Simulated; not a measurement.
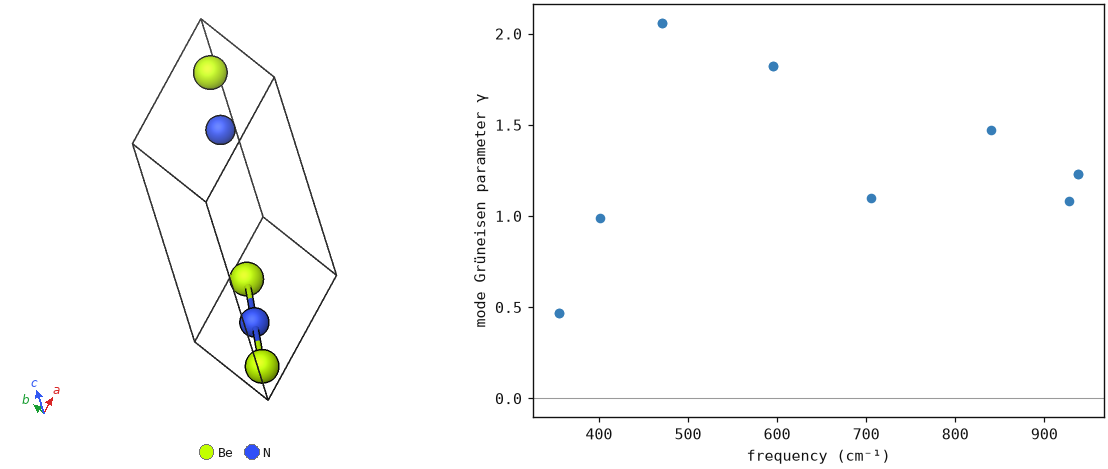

The figure shows the mode Grüneisen parameters against frequency for Be₃N₂, space group R3m (No. 160). The cell is drawn beside the plot.

Structure:
```xyz
5
Lattice="1.4175 0.8184 4.8523 -1.4175 0.8184 4.8523 0.0000 -1.6368 4.8523" Properties=species:S:1:pos:R:3 pbc="T T T"
Be    0.0000    0.0000   12.5032
Be    0.0000    0.0000    4.6240
Be    0.0000    0.0000    1.2940
N     0.0000    0.0000    2.9723
N     0.0000    0.0000   10.3131
```

Calculation: mode Grüneisen parameters, minus d ln(frequency) over d ln(volume), from cells at 0.98 and 1.02 times the rest volume with shape and atoms relaxed, modes matched by rank; plane waves with PAW datasets, Γ-centred k mesh. Level: PBEsol, no spin polarisation.

wave cutoff 420 eV; k mesh 9×9×9; occupations fixed; phonon method linear response; q mesh 1×1×1.

What range do the mode Grüneisen parameters cover, and does any mode soften under pressure?

Answer. They run from 0.47 to 2.06; none is negative, so every mode shown stiffens under compression.

Keep in mind: odd k mesh can miss points on the zone edge.

The computed values:

```json
{"at": "(0 0 0)", "frequency (cm⁻¹)": "354.8", "γ": "0.47"}
{"at": "(0 0 0)", "frequency (cm⁻¹)": "354.8", "γ": "0.47"}
{"at": "(0 0 0)", "frequency (cm⁻¹)": "401.6", "γ": "0.99"}
{"at": "(0 0 0)", "frequency (cm⁻¹)": "471.3", "γ": "2.06"}
{"at": "(0 0 0)", "frequency (cm⁻¹)": "471.3", "γ": "2.06"}
{"at": "(0 0 0)", "frequency (cm⁻¹)": "595.5", "γ": "1.82"}
{"at": "(0 0 0)", "frequency (cm⁻¹)": "595.5", "γ": "1.82"}
{"at": "(0 0 0)", "frequency (cm⁻¹)": "705.1", "γ": "1.10"}
{"at": "(0 0 0)", "frequency (cm⁻¹)": "840.6", "γ": "1.47"}
{"at": "(0 0 0)", "frequency (cm⁻¹)": "927.9", "γ": "1.08"}
{"at": "(0 0 0)", "frequency (cm⁻¹)": "938.2", "γ": "1.23"}
{"at": "(0 0 0)", "frequency (cm⁻¹)": "938.2", "γ": "1.23"}
```

Wall times: PBEsol cell relaxation (5 atoms), 10 s; PBEsol fixed-volume relaxation (2 runs, 5 atoms), 28 to 45 s each; PBEsol phonon run (3 runs), 2.9 to 3.2 min each. They ran on one thread (processor not recorded). This isn't a like-for-like benchmark. The program was a development build.
